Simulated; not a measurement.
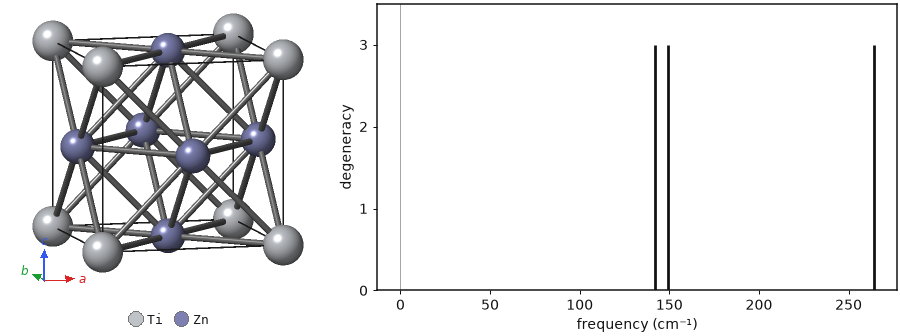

The figure shows the zone-centre optical phonon frequencies (the three acoustic modes are left out) for TiZn₃, space group Pm-3m (No. 221). The conventional cell is drawn beside the plot.

Starting cell:
```
Ti Zn
1.0
     3.83327    0.00000    0.00000
     0.00000    3.83327    0.00000
     0.00000    0.00000    3.83327
Ti Zn
1 3
Direct
  0.00000 0.00000 0.00000
  0.00000 0.50000 0.50000
  0.50000 0.00000 0.50000
  0.50000 0.50000 0.00000
```

How it was computed, with an electronic-structure code: harmonic phonon frequencies at the zone centre with atoms at rest in the given cell, without the long-range term of polar modes, the three translations left out, imaginary frequencies are negative; plane waves with PAW datasets, Γ-centred k mesh. Level: LDA, no spin polarisation.

| setting | value |
| --- | --- |
| wave cutoff | 420 eV |
| k mesh | 12×12×12 |
| occupations | Fermi–Dirac |
| smearing width | 0.15 eV |
| volume relative to the relaxed cell | 1.02 |
| phonon method | linear response |

This calculation gives: highest mode 263.9 cm⁻¹ and lowest optical mode 142.0 cm⁻¹.

Now the cell is compressed by 2.0 % in volume, to 13.81 Å³/atom. Predict the effect.

The highest mode rises from 263.9 to 273.4 cm⁻¹ (+3.6 %) and the lowest optical mode rises from 142.0 to 147.8 cm⁻¹ (+4.1 %). The shift of the highest mode amounts to a Grüneisen parameter of 1.79.

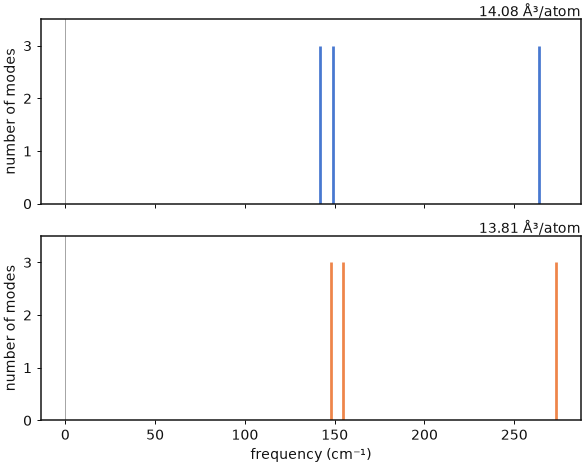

The two results together.

For both, limits of the calculation: metal sensitive to the k mesh.

Run times: of two timed runs behind this (LDA phonon), the shorter took 4.6 min of wall time and the longer 4.8 min, on one thread of Arm Neoverse V1. Launch command: `dft run input.yaml --threads 1 --pin off --max-ram 3072MiB --backend cpu --events-out ev --progress --plain --runs-dir out`. The hosts were shared, and the program was a development build.
